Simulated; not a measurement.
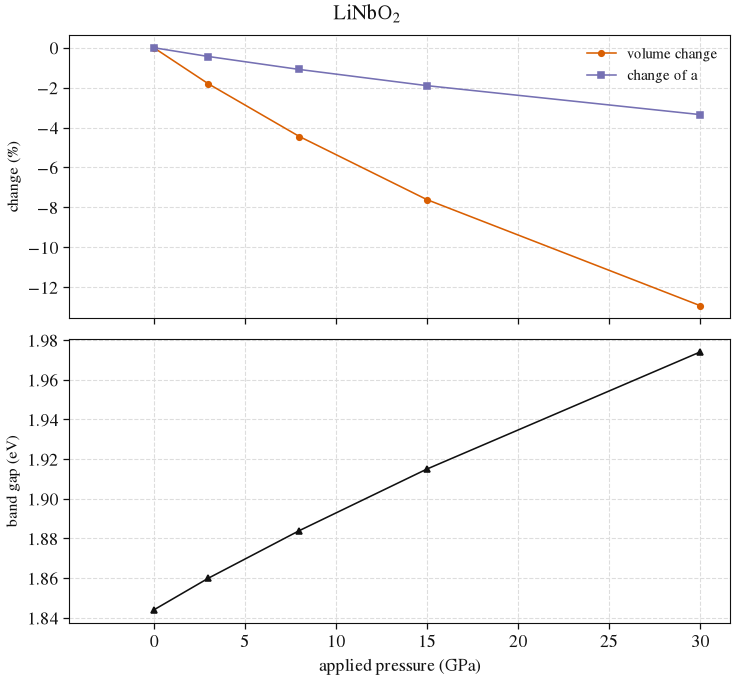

The figure shows the volume change, band gap and change of a against applied pressure for LiNbO₂, space group P6_3/mmc (No. 194).

Starting cell:
```
Li Nb O
1.0
     2.90340    0.00000    0.00000
    -1.45170    2.51440    0.00000
     0.00000    0.00000   10.43530
Li Nb O
2 2 4
Direct
  0.00000 0.00000 0.00000
  0.00000 0.00000 0.50000
  0.33333 0.66667 0.75000
  0.66667 0.33333 0.25000
  0.33333 0.66667 0.12320
  0.66667 0.33333 0.62320
  0.33333 0.66667 0.37680
  0.66667 0.33333 0.87680
```

How it was computed, with an electronic-structure code: volume, enthalpy and cell of a crystal along a series of hydrostatic pressures at zero temperature, keeping its symmetry; changes are against the given cell; the k mesh follows the cell and the gap; plane waves with PAW datasets, Γ-centred k mesh. Level: r2SCAN, no spin polarisation.

```tsv
setting	value
wave cutoff	500 eV
occupations	Gaussian
k mesh at zero pressure	12×12×4
smearing width at zero pressure	0.02 eV
```

The change of b equals the change of a.

The point at applied pressure −3 GPa is left out of the plot. What does the calculation give there?

```
applied pressure (GPa)  volume change (%)  band gap (eV)  change of a (%)
                    -3               1.99          1.827             0.47
```

Cost: 6 timed runs behind this (inputs of 8 atoms) needed 12 to 93 s of wall time each (median 87 s), on 2 threads of AMD EPYC 9R45 (Zen 5) or Intel Xeon at 2.5 GHz (Skylake/Cascade Lake). Of these: r2SCAN cell relaxation, 12 s. The hosts were shared, so the times are rough. The program was a development build.
